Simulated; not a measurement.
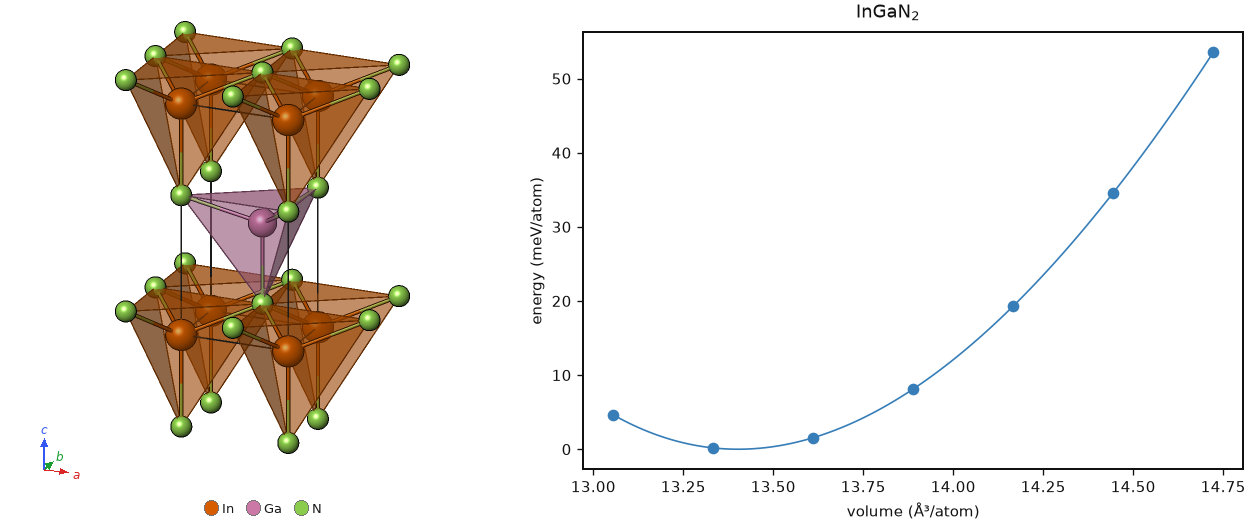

Plotted: energy against volume for InGaN₂, space group P3m1 (No. 156). The conventional cell is drawn beside the plot.

Structure:
```yaml
crystal:
  lattice:
    - [3.39929, 0.00000, 0.00000]
    - [-1.69964, 2.94387, 0.00000]
    - [0.00000, 0.00000, 5.55161]
  atoms:
    - { symbol: In, position: [0.00000, 0.00000, 0.99840] }
    - { symbol: Ga, position: [0.66667, 0.33333, 0.49536] }
    - { symbol: N, position: [0.00000, 0.00000, 0.60222] }
    - { symbol: N, position: [0.66667, 0.33333, 0.14562] }
```

Calculation: plane-wave DFT, no spin polarisation; energies at scaled volumes of the given cell, shape and fractions fixed, counted from the fit's minimum, third-order Birch-Murnaghan fit. Level: PBEsol.

- k mesh: 9×9×5
- occupations: Fermi–Dirac
- smearing width: 0.05 eV
- potentials: built-in PAW
- wave cutoff: 420 eV
- density cutoff: 1680 eV

From this curve and the settings, what does the calculation give for the pressure at the same points?

The pressure falls from 4.38 GPa at volume 13.06 Å³/atom to −11.90 GPa at 14.72 Å³/atom, and changes sign near 13.41 Å³/atom.

| volume (Å³/atom) | pressure (GPa) |
| --- | --- |
| 13.06 | 4.38 |
| 13.33 | 0.82 |
| 13.61 | −2.35 |
| 13.89 | −5.18 |
| 14.17 | −7.69 |
| 14.44 | −9.91 |
| 14.72 | −11.90 |

Limits of the calculation: the atomic fractions, and in a volume scan the shape, are frozen while scaling, which makes layered, chain and framework solids too stiff.

Cost: a run of the PBEsol equation of state behind this (4 atoms in its input) took 48 s of wall time on one thread of Intel Xeon at 2.3 GHz. The host was shared, and the program was a development build.
